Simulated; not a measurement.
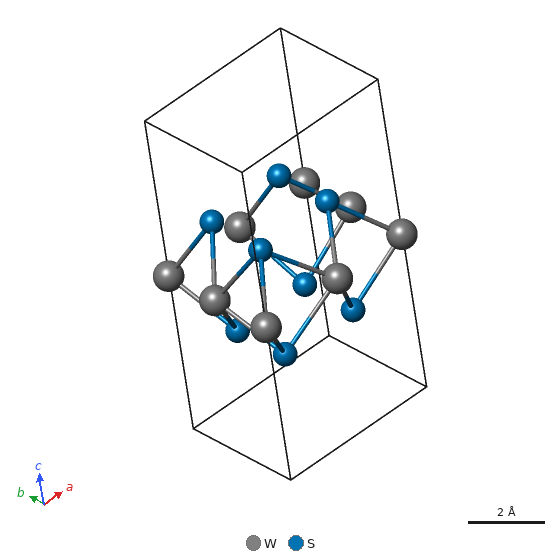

View slightly off an axis, drawn as a ball-and-stick model. Lines trace the edges of the supercell. The host is WS$_{2}$, in a cell of 12 sites, and the cell carries a charge of -2.

Identify the point defect.

A tungsten vacancy. Around the empty site lie six S at about 2.4 Å.

Setup: DFT PBE, scalar-relativistic, plane waves, PAW; a kinetic-energy cutoff of 420 eV, 3×3×3 k-mesh, Gaussian smearing of 0.01 eV, collinear spins.

Is there a net moment in the defective cell?

Yes, a net moment of 0.2 μB per cell in this solution, though bands are partly filled on the k-mesh, so it needn't be a moment of the defect.

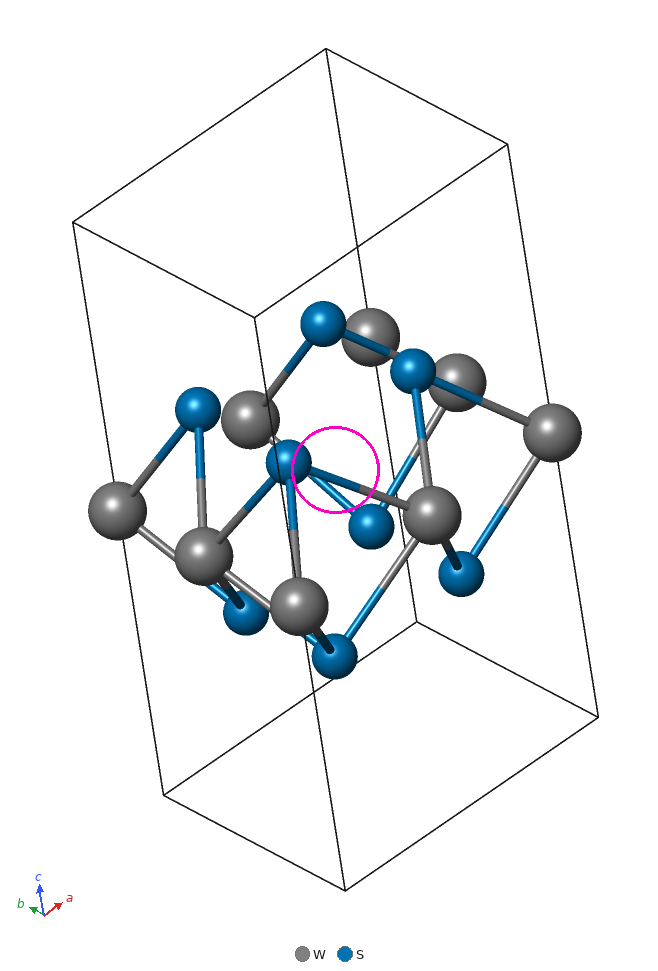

The same cell with a ring at the defect's site.

The atoms were relaxed in the host's cell with the program, DFT PBE, scalar-relativistic, plane waves, PAW.

Timing: the PBE relaxation behind this (11 atoms in its input) took 11 s on 4 threads of Arm Neoverse V2, with a peak memory of 0.73 GiB. The machine was shared, and the program was a development build.
